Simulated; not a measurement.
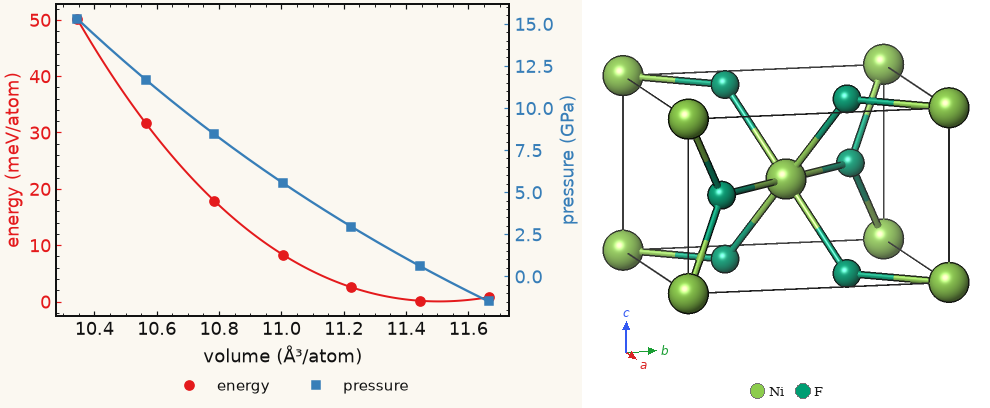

The picture above shows the energy and pressure against volume for NiF₂, space group Pnnm (No. 58). The conventional cell is drawn beside the plot.

Structure:
```cif
data_structure
_symmetry_space_group_name_H-M 'P 1'
_symmetry_Int_Tables_number 1
_cell_length_a 4.5849
_cell_length_b 4.6763
_cell_length_c 3.0795
_cell_angle_alpha 90.000
_cell_angle_beta 90.000
_cell_angle_gamma 90.000
_cell_volume 66.03
loop_
_atom_site_label
_atom_site_type_symbol
_atom_site_fract_x
_atom_site_fract_y
_atom_site_fract_z
_atom_site_occupancy
Ni1 Ni 0.50000 0.50000 0.50000 1
Ni2 Ni 0.00000 0.00000 0.00000 1
F1 F 0.78789 0.18083 0.50000 1
F2 F 0.71211 0.68083 0.00000 1
F3 F 0.21211 0.81917 0.50000 1
F4 F 0.28789 0.31917 0.00000 1
```

Calculation: plane-wave DFT, collinear spins; energies at scaled volumes of the given cell, shape and fractions fixed, counted from the fit's minimum, third-order Birch-Murnaghan fit. Level: PBE, collinear spin.

k mesh 6×6×9; occupations Fermi–Dirac; smearing width 0.05 eV; potentials built-in PAW; wave cutoff 420 eV; density cutoff 1680 eV.

Q: Give the fitted equation-of-state parameters.

A: A third-order Birch–Murnaghan fit gives V0 = 11.51 Å³/atom, B0 = 112 GPa and B′ = 4.7.

Q: What does the pressure do across the range?

A: It falls from 15.31 GPa at volume 10.34 Å³/atom to −1.49 GPa at 11.66 Å³/atom, and changes sign near 11.51 Å³/atom.

Limits of the calculation: a known weakness of the program can leave such a cell on a higher state; the atomic fractions, and in a volume scan the shape, are frozen while scaling, which makes layered, chain and framework solids too stiff.

The PBE equation of state behind this (6 atoms in its input) took 1.9 min of wall time on 2 threads of Arm Neoverse V2. The host was shared, so the time is rough. The program was a development build.
